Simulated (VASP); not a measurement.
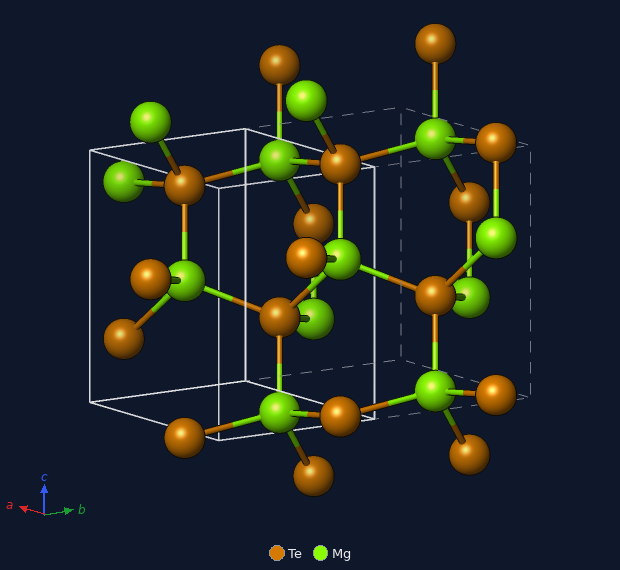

MgTe (space group P6_3mc, No. 186): the end point of a relaxation with VASP Kohn-Sham DFT of a periodic cell, AM05, VASP PAW PBE potentials, recommended (VASP).

Bonds are taken as Mg–Te below 3.2 Å; no other contact counts. The graph is simplified in the usual way: terminal and isolated atoms are pruned, two-connected atoms become edges.

### What kind of net remains, and which atoms are its nodes?

A uninodal 4-connected, three-periodic net: Te and Mg are 4-connected nodes.

### Does the net have a name?

It is the lon net, known from lonsdaleite, wurtzite and tridymite.

### Is the net interpenetrated?

It is a single net, without interpenetration.

### How many nodes does the smallest cycle have?

Six.

Timing: the AM05 cell relaxation behind this (4 atoms in its input) took 6.2 min (wall time) on one MPI rank of Intel Xeon Platinum 8175M (Skylake/Cascade Lake). The host was shared with other jobs, which can slow a run.
